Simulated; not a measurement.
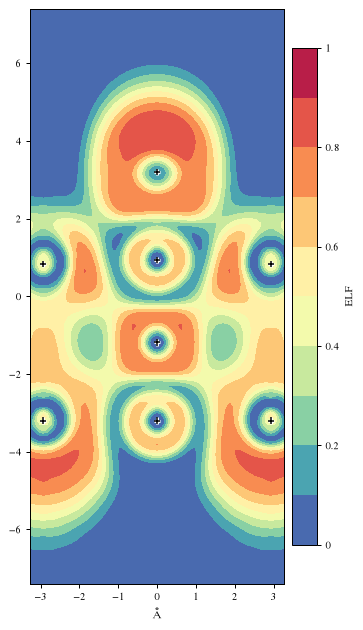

The electron localisation function on a plane through atoms (crosses mark nuclei in the plane).

These are results of DFT PBEsol, scalar-relativistic, plane waves, PAW, not measurements.

Candidates:
A. Ti4Al2CSe (slab), a = 4.14 Å, b = 4.14 Å, c = 23.14 Å, α = 90.00°, β = 90.00°, γ = 90.00°. Relaxed with some atoms held in place (force components of up to 0.6 eV/Å remain on those); computed without spin polarisation.
B. Ti4Al2CI (slab), a = 4.14 Å, b = 4.14 Å, c = 23.14 Å, α = 90.00°, β = 90.00°, γ = 90.00°. Relaxed with some atoms held in place (force components of up to 0.5 eV/Å remain on those); computed without spin polarisation.
C. GaAs, a = 5.66 Å, b = 5.66 Å, c = 5.66 Å, α = 90.00°, β = 90.00°, γ = 90.00°. Space group F-43m.

**Which candidate gave the map?**

Candidate A: Ti4Al2CSe on the (110) plane of the calculation cell, a cut from vacuum to vacuum, which holds Ti, Al, C and Se. Ti–C (2.01 Å): the ELF peaks at about 0.75 in the valence shell of C, 0.6 Å from its nucleus, and is about 0.25 at the midpoint. Ti–Se (2.26 Å): the ELF is about 0.50 at the midpoint.

Wall times: PBEsol cell relaxation (2 atoms), 1.8 s on 4 threads of AMD EPYC 9R45 (Zen 5); PBEsol relaxation (2 runs, 8 atoms), 2 to 2.8 min each on one thread of Intel Xeon Platinum 8375C (Ice Lake). This isn't a like-for-like benchmark. The hosts were shared, so the times are rough. The program was a development build.
